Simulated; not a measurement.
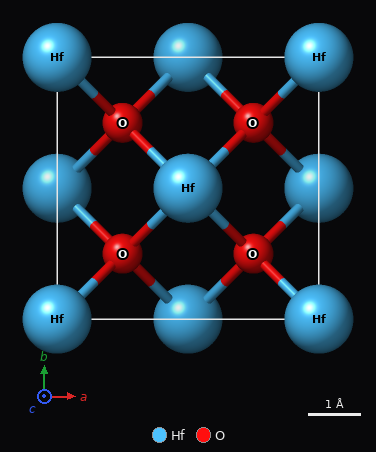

Starting structure of a crystal of HfO₂ (set up in Fm-3m) (coarse preliminary run). A ball-and-stick model of the conventional cell (4 times the calculation's cell), seen along the c axis. Lengths and directions refer to the drawn axes.

Computed with DFT PBEsol, scalar-relativistic, plane waves, PAW.

The input:
```yaml
crystal:
  lattice:
    - [0.0, 2.5575, 2.5575]
    - [2.5575, 0.0, 2.5575]
    - [2.5575, 2.5575, 0.0]
  atoms:
    - { symbol: Hf, position: [0.0, 0.0, 0.0] }
    - { symbol: O, position: [0.25, 0.25, 0.25] }
    - { symbol: O, position: [0.75, 0.75, 0.75] }
basis:
  ecutwfc: 420
kpoints:
  mp_grid: { grid: [6, 6, 6] }
hamiltonian:
  xc: pbesol
scf:
  occupations: { method: gaussian, width: 0.1 }
output:
  forces: true
  stress: true
  eigenvalues: true
relax:
  adjacent_minimum: "off"
  f_tol: 0.05
  max_steps: 80
  cell: { stress_tol: 0.5 }
```

Command:
```bash
dft run input.yaml --threads 2 --pin off --max-ram 5120MiB --backend cpu --events-out ev --progress --plain --runs-dir out
```

Predict the outcome.

After 2 accepted moves (3 points after the start) the energy has fallen by 15.0 meV per atom. All forces vanish by symmetry, so only the cell relaxes. The pressure goes from −10.18 to −0.50 GPa. At 1 point the geometry stayed and the basis and grid were re-selected for the new cell (energy shift of 2.2 meV per atom at most each time). No atom moves by more than 0.005 Å relative to the cell. The drawn cell changes as follows: a = b = c 5.115 → 5.047 Å (−1.3 %); the volume changes by −3.9 %. Near-neighbour distances that change, for instance: Hf1–O2 2.215 → 2.185 Å. The space group stays Fm-3m (No. 225). Cost: 3.2 s on 2 threads of Intel(R) Xeon(R) Platinum 8259CL CPU @ 2.50GHz (Skylake/Cascade Lake) (shared host), peak memory 0.35 GiB.

After the run, drawn alike:

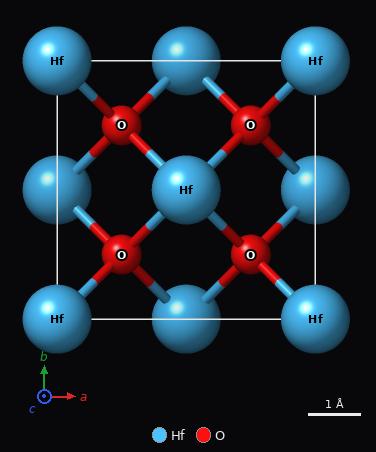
